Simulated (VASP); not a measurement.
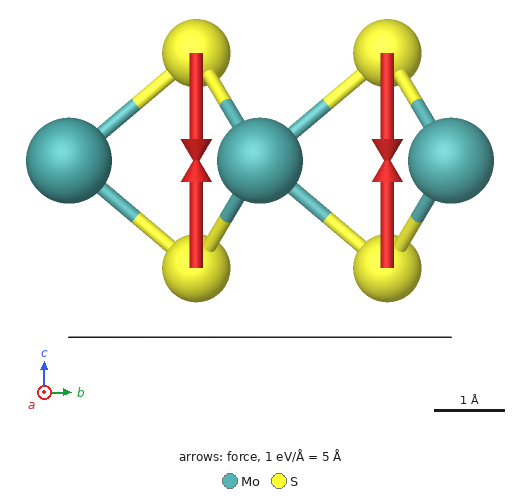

Starting geometry of crystalline MoS$_{2}$ (set up in P-6m2) with the computed forces as red arrows. Style: ball-and-stick. Shown: the 3 × 2 repeat of the cell, outlined in the plane, without the vacuum, along the a axis.

The run lets cell and atoms move.

Theory: Kohn-Sham DFT of a periodic cell, HSE06, VASP PAW PBE potentials, recommended in VASP.

Input file:
```
  PREC = Accurate
  ENCUT = 600
  EDIFF = 1E-6
  ISMEAR = 0
  SIGMA = 0.02
  LREAL = False
  LASPH = True
  NELM = 80
  ALGO = Normal
  ISIF = 3
  LWAVE = False
  LCHARG = False
  GGA = PE
  LHFCALC = True
  HFSCREEN = 0.2
  PRECFOCK = Fast
  IBRION = 2
  NSW = 40
  EDIFFG = -0.005
  ISTART = 1
  KPAR = 4
```

Run as
```bash
cat potpaw_PBE.64/Mo_sv/POTCAR potpaw_PBE.64/S/POTCAR > POTCAR
cp INCAR.step1 INCAR
mpirun -np 4 vasp_std > vasp.out
cp INCAR.step2 INCAR
mpirun -np 4 vasp_std > vasp.out
```

Is this structure relaxed? If not, where do the atoms go?

It isn't relaxed: the largest force vector, on S atoms, is 0.33 eV/Å. The atoms end up moving mostly along the starting forces (cosine between the two patterns 1.00). The largest moves, 0.005 Å, are those of S atoms. Mo stays in place. In the plane the drawn cell goes a 9.552 → 9.447 Å (−1.1 %), b 6.368 → 6.298 Å (−1.1 %). Some distances before and after: Mo–S 2.405 → 2.387 Å. The space group stays P-6m2 (No. 187). After 27 geometry steps the energy has fallen by 18.0 meV per cell of the calculation. Largest force component: 0.33 eV/Å at the start, 0.0027 eV/Å at the end. At step 1 the optimiser overshot: the energy rose above the start, and later steps came back.

Limits of the set-up: without a dispersion correction the spacing of layers or molecules that only dispersion holds together is unreliable.

Time and hardware: the HSE06 cell relaxation behind this (3 atoms in its input) needed 57 min (wall time) on 4 MPI ranks of Intel Xeon Platinum 8488C (Sapphire Rapids). The host was shared with other jobs, which can slow a run.
